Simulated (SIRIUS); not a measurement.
## Energy of KCl along an even scaling of the cell

System: KCl (Pm-3m, 2 atoms in the cell).
Method: Kohn-Sham DFT of a periodic cell, PBE, dojo-sr-pbe-0.4.1-standard, no spin polarisation (SIRIUS 7.10.0).

The 7 runs differ only in the geometry, by an even scaling of the cell at fixed fractional positions. The structure derives from a Materials Project entry.

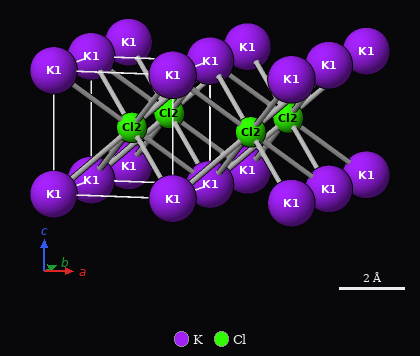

Figure 1. The structure of run 4 (ball-and-stick view of the cell of the calculation, repeated 2 × 2 × 1, seen slightly off an axis; atoms are numbered from 1 in the order of the input).

## Input of run 4
```
{
  "control": {
    "processing_unit": "cpu",
    "verbosity": 2,
    "num_bands_to_print": 15,
    "print_forces": true,
    "print_stress": true
  },
  "parameters": {
    "electronic_structure_method": "pseudopotential",
    "xc_functionals": ["XC_GGA_X_PBE", "XC_GGA_C_PBE"],
    "gk_cutoff": 8.7,
    "pw_cutoff": 17.4,
    "ngridk": [7, 7, 7],
    "shiftk": [0, 0, 0],
    "smearing": "fermi_dirac",
    "smearing_width": 0.0018374661,
    "num_bands": 15,
    "num_mag_dims": 0,
    "num_dft_iter": 100,
    "energy_tol": 1e-08,
    "density_tol": 1e-06
  },
  "iterative_solver": {
    "type": "davidson",
    "min_tolerance": 1e-10
  },
  "mixer": {
    "type": "anderson",
    "beta": 0.7,
    "max_history": 8
  },
  "settings": {
    "tol_ne": 1e-10
  },
  "unit_cell": {
    "lattice_vectors": [
      [1.0, 0.0, 0.0],
      [0.0, 1.0, 0.0],
      [0.0, 0.0, 1.0]
    ],
    "lattice_vectors_scale": 7.2550289788,
    "atom_coordinate_units": "lattice",
    "atom_types": ["K", "Cl"],
    "atom_files": {
      "Cl": "Cl.json",
      "K": "K.json"
    },
    "atoms": {
      "K": [
        [0.0, 0.0, 0.0]
      ],
      "Cl": [
        [0.5, 0.5, 0.5]
      ]
    }
  }
}
```

Command:
```bash
upf_to_json Cl.upf
upf_to_json K.upf
OMP_NUM_THREADS=1 sirius.scf --input=sirius.json --output=out.json --task=0
```

Run 2 has the same physical settings and fractional positions; its lattice vectors (Å) are:
```
   3.787309    0.000000    0.000000
   0.000000    3.787309    0.000000
   0.000000    0.000000    3.787309
```

## Results, with one run withheld

```tsv
run	volume per atom (Å³)	free energy per atom, from the lowest run given (meV)	pressure (GPa)	gap on the mesh (eV)
1	26.596	5.91	1.25	5.09
2	27.162	?	?	?
3	27.728	0.45	0.32	4.91
4	28.294	0.00	−0.07	4.82
5	28.860	0.85	−0.41	4.74
6	29.426	2.87	−0.72	4.66
7	29.991	5.91	−1.00	4.59
```

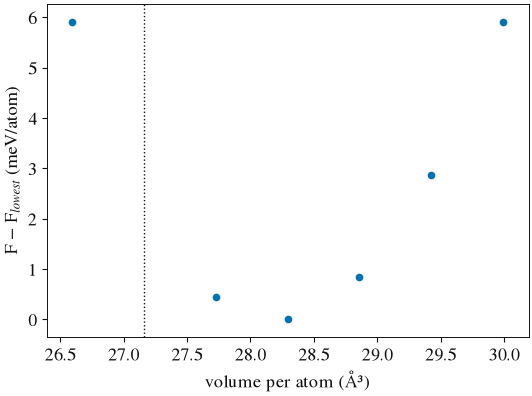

Figure 2. Free energy per atom of the runs given; the dotted line marks run 2.

Fit the runs given and predict run 2.

A cubic polynomial in V^(−2/3) (the Birch–Murnaghan form), fitted to the 6 runs given, misses them by under 0.01 meV per atom. With x = V^(−2/3) − 0.10731 Å⁻², it reads F = 0.10828 − 402.81 x + 3.1596e+05 x² + 1.0551e+06 x³ (meV per atom). At run 2 it gives 2.36 meV per atom, and the run itself gives 2.36. The slope of the fit gives a pressure −dF/dV of 0.76 GPa there, and the run prints 0.76 GPa. The fit has its minimum at 28.196 Å³ per atom, where V d²F/dV² gives 18.7 GPa: the bulk modulus at this level, since symmetry fixes the shape and the positions. The gap on the mesh goes, without turning, from 5.09 eV in run 1 to 4.59 eV in run 7; run 2 has 5.00 eV. These are gaps of this functional on this mesh, which can miss the band edges; they aren't the measured gap.

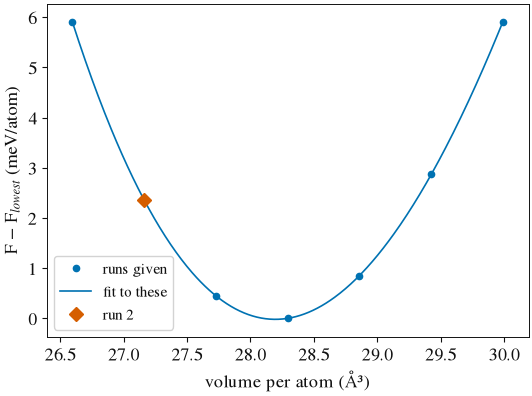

Figure 3. The fit and the withheld run.

## Some lines of the output (run 2)
```
[...]
[find] band gap (eV)                  :       4.99647554
[find] Efermi                         :       0.20890819
[find] band gap (eV)                  :       4.99650628
[find] Efermi                         :       0.20890734
[find] band gap (eV)                  :       4.99649558
[find] Efermi                         :       0.20890761
[find] Total energy                   :     -46.59275001 (Ha),     -93.18550002 (Ry)
[find] Free energy (E-TS)             :     -46.59275001 (Ha),     -93.18550002 (Ry)
[find] band gap (eV)                  :       4.99649536
[find] Efermi                         :       0.20890765
[find] band gap (eV)                  :       4.99648811
[find] Efermi                         :       0.20890785
[find] band gap (eV)                  :       4.99648807
[find] Efermi                         :       0.20890787
```

Run times: 7 timed runs behind this (PBE single point; inputs of 2 atoms) took 43 to 54 s of wall time each (median 47 s), on one thread of Arm Neoverse V1. The hosts were shared, so the times are rough.
